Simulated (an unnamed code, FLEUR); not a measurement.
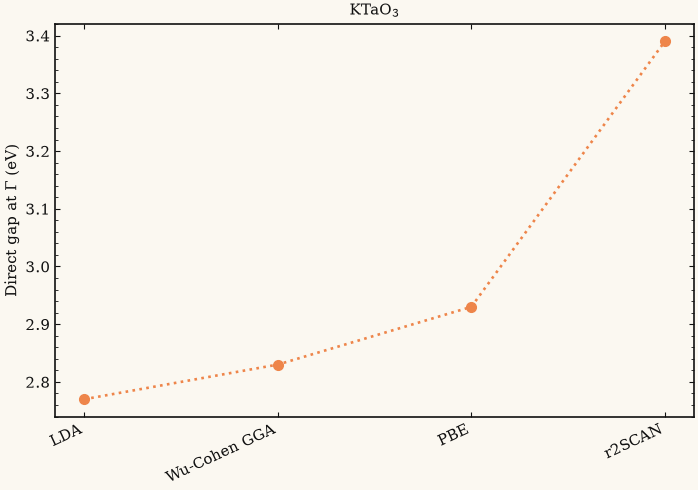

Direct gap at Γ, by several methods on one cell of cubic perovskite-type KTaO$_{3}$, space group Pm-3m (No. 221), 5 atoms in the cell, volume scaled by a factor 0.94; cubic a = 3.907 Å. All runs are without spin-orbit coupling and carry no moments. The cell is at 20 GPa in PBE. The smallest gap is indirect or lies off these points.

| method | program | Γ (eV) |
| --- | --- | --- |
| LDA | unnamed code | 2.77 |
| Wu-Cohen GGA | FLEUR | 2.83 |
| PBE | unnamed code | 2.93 |
| r2SCAN | unnamed code | 3.39 |

**Estimate the SCAN values. It was run as: SCAN, all-electron, 7×7×7 k mesh, Fermi-Dirac smearing of 0.05 eV (FLEUR MaX-R8.1 (later development tree)).**

A meta-GGA of this kind opens the gap over the LDA and GGA values shown, the highest of which is 2.93 eV (PBE) at Γ. SCAN gives 3.36 eV at Γ, which is +0.43 eV from PBE at Γ.

**How do the methods rank at Γ?**

From low to high: LDA 2.77, Wu-Cohen GGA 2.83, PBE 2.93, SCAN 3.36, r2SCAN 3.39 eV. Too close to rank are LDA against Wu-Cohen GGA (different programs, potentials and cutoffs) and SCAN against r2SCAN (different programs, potentials and cutoffs).

Settings. LDA: unnamed-code PAW, 7×7×7 k mesh, 420 eV cutoff, Fermi-Dirac smearing of 0.05 eV (unnamed code). Wu-Cohen GGA: all-electron, 7×7×7 k mesh, Fermi-Dirac smearing of 0.05 eV (FLEUR MaX-R8.1 (later development tree)). PBE: unnamed-code PAW, 7×7×7 k mesh, 420 eV cutoff, Fermi-Dirac smearing of 0.05 eV (unnamed code). r2SCAN: r2SCAN with D4 dispersion, unnamed-code PAW, 7×7×7 k mesh, 500 eV cutoff, Fermi-Dirac smearing of 0.05 eV (unnamed code).

These are five of the 7 methods that were run on this cell. The runs come from different programs, which adds differences of its own. Spin-orbit coupling is left out, which matters for Ta. LDA, GGA and most meta-GGA functionals understate gaps. LDA and r2SCAN: the PAW data sets were made with another functional. SCAN: the meta-GGA is that of a development version, with a GGA for the radial functions and cores and without core tails. Over all k points computed the smallest gap is 2.26 eV in LDA, 2.34 eV in Wu-Cohen GGA, 2.42 eV in PBE, 2.81 eV in SCAN and 2.85 eV in r2SCAN, from the valence top at a point off the named ones to the conduction bottom at Γ, and such a mesh can miss a smaller one.

Cost (inputs of 5 atoms), wall time: LDA single point in the unnamed code, 1.4 s on 2 threads; PBE single point in the unnamed code, 1.7 s on 2 threads; r2SCAN+D4 single point in the unnamed code, 2.9 s on 2 threads. The hosts were shared, and the unnamed code was a development build.
